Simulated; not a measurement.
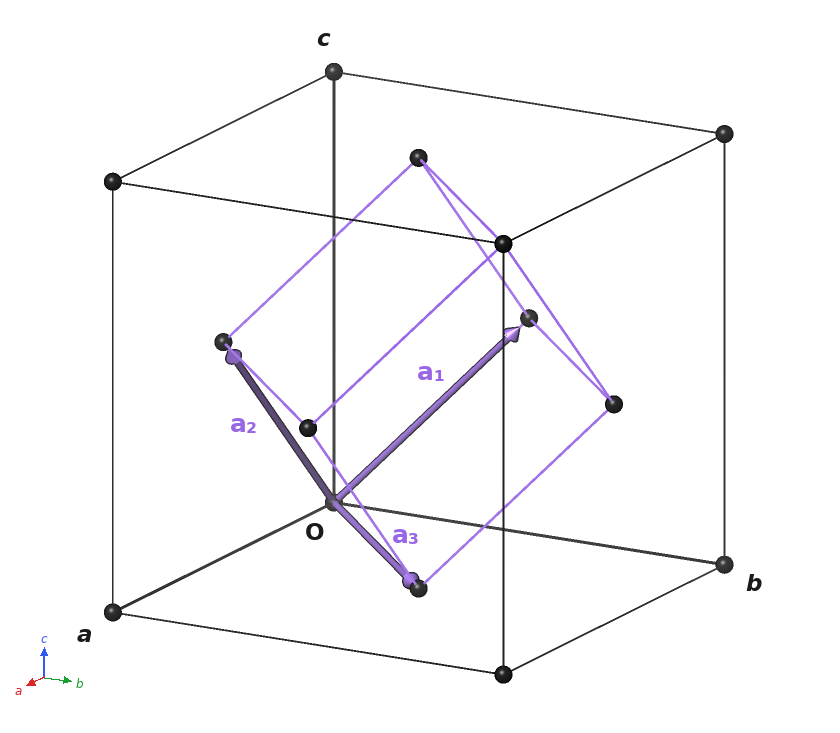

Crystal: SnH₈N₂Cl₆, coordinates from a relaxation with DFT, r2SCAN+rVV10, plane waves, PAW. The conventional cell (thin) and a primitive cell (coloured, vectors a₁, a₂, a₃), with the lattice points alone. Geometry calculated from the standardised cell; symmetry tolerance 0.002 Å.

a = 9.921 Å, b = 9.921 Å, c = 9.921 Å, α = 90.00°, β = 90.00°, γ = 90.00°.

What is the centring, and how are the primitive vectors built?

F, face-centred cubic, with lattice points at (0, 0, 0), (1/2, 1/2, 0), (1/2, 0, 1/2), (0, 1/2, 1/2). a₁ = 1/2 b + 1/2 c; a₂ = 1/2 a + 1/2 c; a₃ = 1/2 a + 1/2 b.

Give the primitive cell's size and content.

Edges 7.015, 7.015, 7.015 Å; angles 60.00°, 60.00°, 60.00°; volume 244.14 Å³, 1/4 of the conventional cell; 17 of its 68 atoms.

Time and hardware: the r2SCAN+rVV10 relaxation behind this (17 atoms in its input) needed 11 s on one NVIDIA H100 GPU, with 4 threads of AMD EPYC 7R13 (Zen 3). The host was shared, and the program was a development build.
